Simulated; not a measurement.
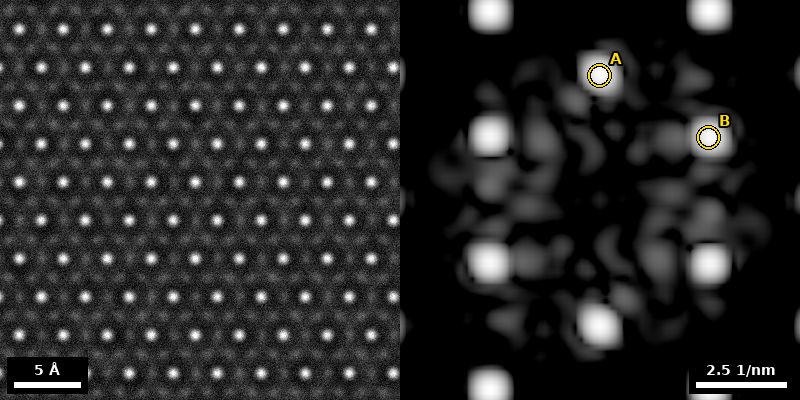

HRTEM-like image of a crystal. Simulated in the weak-phase-object approximation with neutral-atom potentials: 300 kV, Cs = −15 µm, defocus +65 Å (negative is underfocus), defocus spread 12 Å, aperture 1.46 1/Å. Shot noise and the speckle of an amorphous layer were added.

The right panel is the modulus of the image's Fourier transform on a logarithmic scale.

### Which lattice spacings do the marked spots stand for, and what angle do A and B enclose?

A: 2.9 Å, B: 2.9 Å; A and B enclose about 60°.

The crystal is BaTiO3 (Amm2, No. 38) along [101]; the spots are (0 -2 0) and (-1 -1 1). Model: coordinates from a relaxation (final pressure about -2.9 GPa) with DFT, PAW plane waves, r2scan.

Run time: the run behind this (10 atoms in its input) took 2.8 min on 2 threads of Arm Neoverse V1, with a peak memory of 0.81 GiB. The host was shared, and the program was a development build.
